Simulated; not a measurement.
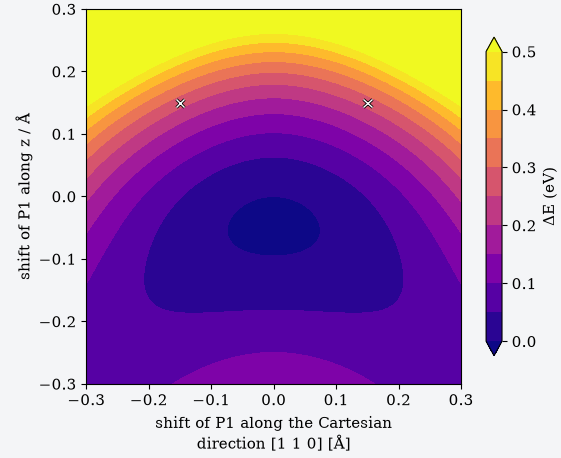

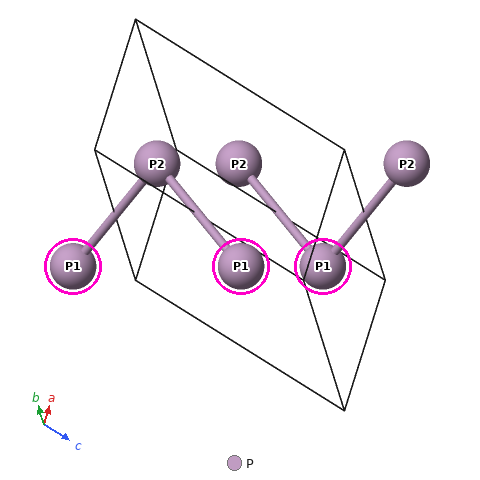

Energy landscape of P (Imma, No. 74; 2 atoms in the cell). Atom P1 is moved over a plane while all other atoms and the cell stay fixed (its periodic images move with it) (x along [1 0 0], y along [0 1 0], z along [0 0 1] of the conventional cell). First axis: shift of P1 along the Cartesian direction [1 1 0]. Second axis: shift of P1 along z. The scan uses a 5 × 5 grid; 14 points were computed and 9 follow by symmetry. At 2 points there is no value. Points are written as (first, second). All energies are given in eV per cell relative to the lowest grid point. The reference cell is the one listed in the database, not relaxed at this level. Computed with DFT PBEsol, scalar-relativistic, plane waves, PAW. Settings: cutoff 420 eV, k-mesh 18×18×18, gaussian smearing 0.15 eV, no spin polarisation.

Drawn: filled contours, crosses at grid points without a value, one colour for all values above the top of the scale. Between grid points the surface is interpolated. The second picture is the structure at the lowest point

### What does the map say about the system?

The lowest grid point is at (0.00 Å, 0.00 Å). No other kind of well shows on this grid. The highest grid point, (−0.30 Å, 0.30 Å), lies 1.08 eV above the lowest. Fitted over the points near the minimum, the curvatures are about 3.3 and 8.2 eV/Å² along the soft and the stiff direction.
